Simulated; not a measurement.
Hf₈SO₁₅ (charge −1): geometry relaxation (part 4 of 4)

Hf₈SO₁₅ (defect cell, 24 atoms in the cell, total charge −1); DFT PBEsol, scalar-relativistic, plane waves, PAW, spin-polarised; cutoff 420 eV, 2×2×2 k-mesh, Gaussian smearing of 0.01 eV, collinear spins. The structure derives from a Materials Project entry. It belongs to a series of runs on one base structure; here: S on a O site (f), charge -1, atoms relaxed at the host's cell.

Geometry of the input (Å; fractional positions):
```
-4.8301  -4.8301  0.0000
-4.8301  4.8301  0.0000
4.8301  0.0000  -6.4194
Hf 0.2694  0.2930  0.5236
Hf 0.9936  0.0180  -0.0255
Hf 0.7570  0.7289  0.4946
Hf 0.5121  0.4840  0.0049
Hf 0.1554  0.5989  0.2512
Hf 0.8669  0.3831  0.7483
Hf 0.6568  0.1091  0.2497
Hf 0.3683  0.8845  0.7512
S  0.0190  0.9202  0.2478
O  0.8662  0.6923  0.7613
O  0.6101  0.4176  0.2497
O  0.3546  0.1807  0.7382
O  0.4518  0.7475  0.5071
O  0.1945  0.4902  -0.0076
O  0.9515  0.3051  0.5163
O  0.6849  0.0385  -0.0168
O  0.0596  0.7089  0.4989
O  0.8104  0.4598  0.0006
O  0.5529  0.2420  0.4928
O  0.3098  -0.0011  0.0067
O  0.1392  0.3118  0.2497
O  0.8808  0.0612  0.7199
O  0.6143  0.8076  0.2497
O  0.4106  0.5910  0.7796
```

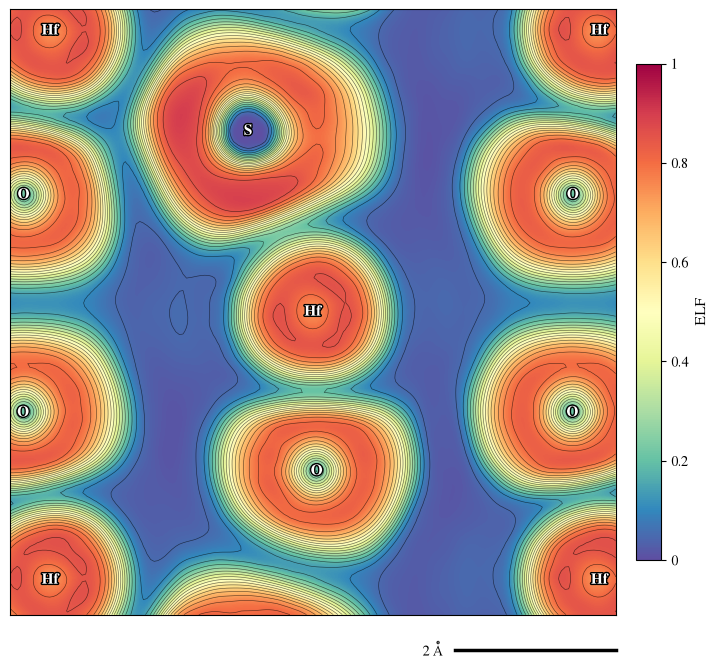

**Figure 1.** ELF on the (001) plane of the calculation cell. The section cuts through Hf, S and O sites. Hf–O (1.98 Å): the ELF peaks at about 0.80 in the valence shell of O, 0.5 Å from its nucleus, and drops to about 0.20 between the two atoms. Hf–S (2.39 Å): the ELF is about 0.40 at the midpoint. Hf–O (2.07 Å): the ELF peaks at about 0.85 in the valence shell of O, 0.6 Å from its nucleus, and drops to about 0.20 between the two atoms. The strong features right at Hf lie inside the PAW spheres (semicore, d or f shells) and say nothing about bonding. The fields are those of the smooth PAW valence density.

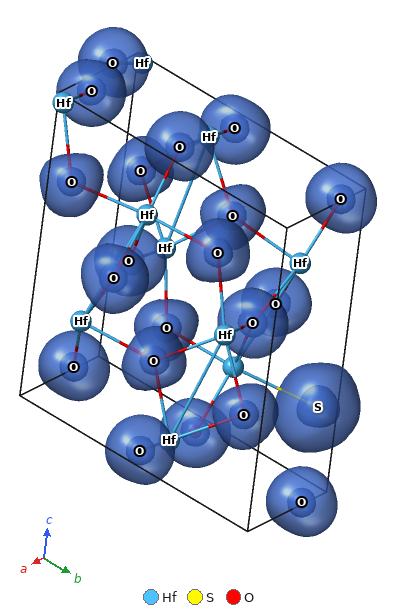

**Figure 2.** Isosurface of the ELF at 0.7 (blue), seen slightly off an axis. Only the valence region is drawn (cores and ρ < 0.01 e/Å³ removed). Sticks mark near contacts. The outline is the calculation cell. Along the contacts the grid gives the following. Hf–O (1.98 Å): the ELF peaks at about 0.80 in the valence shell of O, 0.5 Å from its nucleus, and drops to about 0.20 between the two atoms. Hf–S (2.39 Å): the ELF is about 0.40 at the midpoint.

Run time: the PBEsol relaxation behind this (24 atoms in its input) took 2.1 min on 4 threads of virtual AMD Turin (Zen 5), with a peak memory of 1.8 GiB. Launch command: `dft run input.yaml --threads 4 --pin off --max-ram 10240MiB --backend cpu --events-out ev --progress --plain --runs-dir out`. The machine was shared, so the time is rough. The program was a development build.
